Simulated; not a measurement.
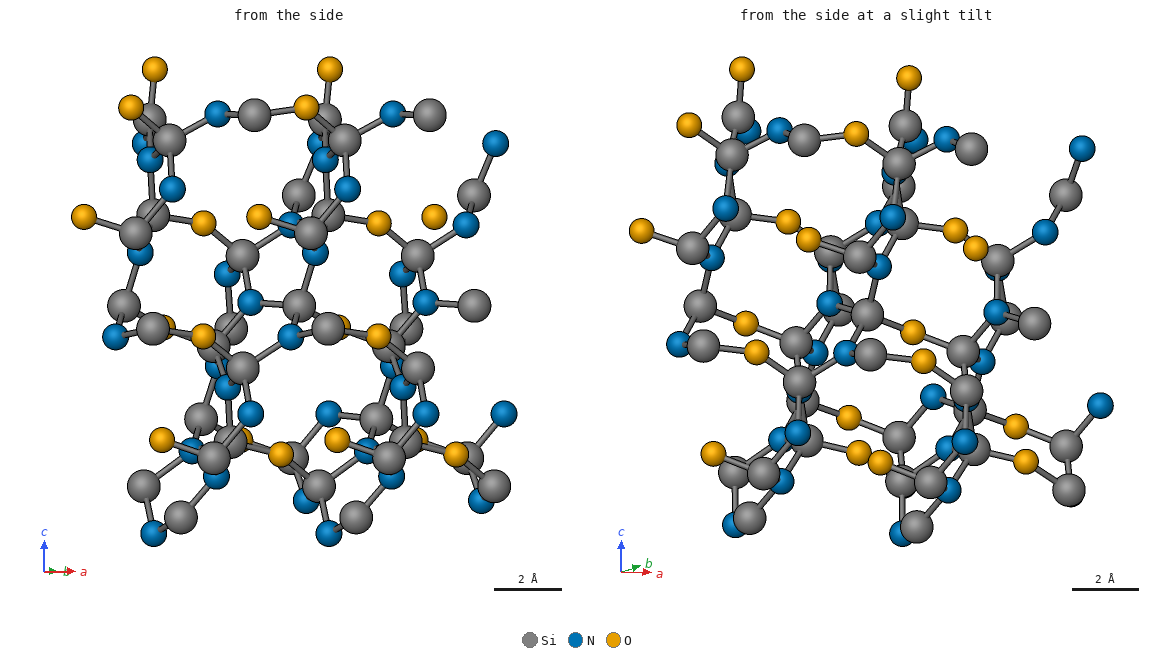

A ball-and-stick picture of a periodic slab, seen from the side and from the side at a slight tilt. The surface normal points up in side views; the vacuum is left out. 2×1 cells are drawn in the plane, with atoms at the edges repeated.

The cell holds 16 Si, 16 N, 8 O. The slab was cut from bulk Si2N2O (Cmc2_1).

What is the thickness of the slab?

About 14 Å from the lowest to the highest atom.

Name the surface by its Miller indices.

(1 1 1).

Its origin is a structure based on an entry of the Crystallography Open Database, from which, or from its relaxed cell, a slab was cut. The atoms were relaxed in a fixed cell with DFT PBE, scalar-relativistic, plane waves, PAW.

Time and hardware: the PBE relaxation behind this needed 12 min (wall time) on 4 threads of Intel Xeon 6975P-C (Granite Rapids). Shared host; development build.
